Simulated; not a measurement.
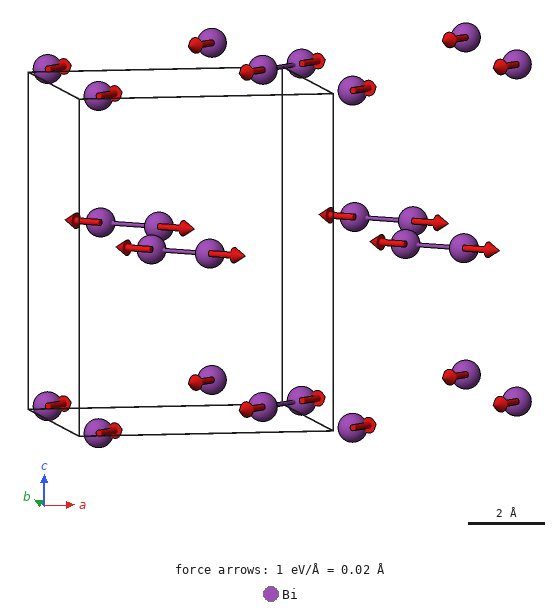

A changed version of a symmetric starting cell of Bi (made from another compound by putting Bi in place of N), with the computed forces as red arrows. Besides, all lengths are scaled by +1.9 % (volume +5.8 %). A ball-and-stick model of the cell of the calculation, repeated 2 × 2 × 1 with one cell outlined, seen slightly off an axis.

These are results of an electronic-structure code, DFT PBE, scalar-relativistic, plane waves, PAW, not measurements. (plane-wave cutoff 420 eV; k-point mesh 4 × 4 × 4; occupations gaussian; smearing width 0.02 eV; no spin polarisation)

**How do the forces relate to the distortion?**

The atoms keep their fractional coordinates. No relaxation follows. The starting cell wasn't computed here and needn't be at equilibrium, so the pressure needn't be due to the change alone. The pressure is 26.9 GPa (not all of it need come from the change, since the unchanged cell can be under pressure at this level too). The principal stresses (compression positive) are −0.1 GPa along c and 40.4 GPa across it. The largest forces, 58 eV/Å, act on 4 Bi atoms of the calculation's cell. Some distances before and after: Bi–Bi 1.825 → 1.860 Å. The space group stays P4_2/mnm (No. 136).

Run time: the PBE single point behind this (4 atoms in its input) took 32 s of wall time on one thread (processor not recorded). The command was `dft run input.yaml --threads 1 --pin off --max-ram 1331MiB --backend cpu --events-out ev --progress --plain --runs-dir out`. The program was a development build.
